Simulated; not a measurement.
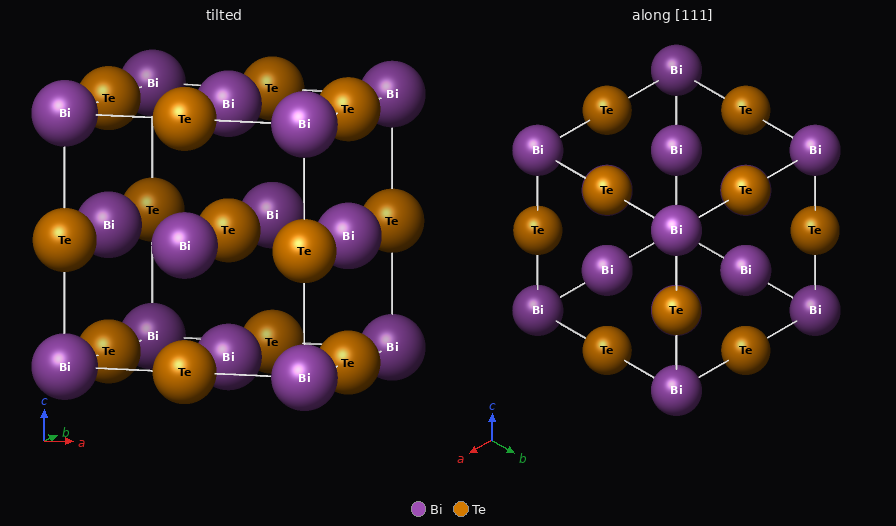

We look at a spheres-only model of the crystal slightly off an axis and along [111]. The lines enclose the conventional unit cell; boundary atoms appear with their images.

Explain the picture.

- It has the composition BiTe.
- It is face-centred cubic, space group Fm-3m (No. 225).
- It belongs to the family called rock salt (NaCl type).
- Atoms per cell: 8 (4 Bi, 4 Te).
- About every Bi there are six Te in an octahedral arrangement. About every Te there are six Bi in an octahedral arrangement.

Origin of the cell: a structure as deposited in the Crystallography Open Database. The cell was then strained or its atoms displaced on purpose. A calculation with the program used it as input.

At this level of theory the cell isn't at rest (compressed, at 15 GPa), so its distances can differ from those at equilibrium, the more so the softer the solid.

Time and hardware: the PBE elastic-constant run behind this (2 atoms in its input) took 52 s of wall time on one thread of Intel Xeon 6975P-C (Granite Rapids), with a peak memory of 0.6 GiB. The host was shared, so the time is rough. The program was a development build.
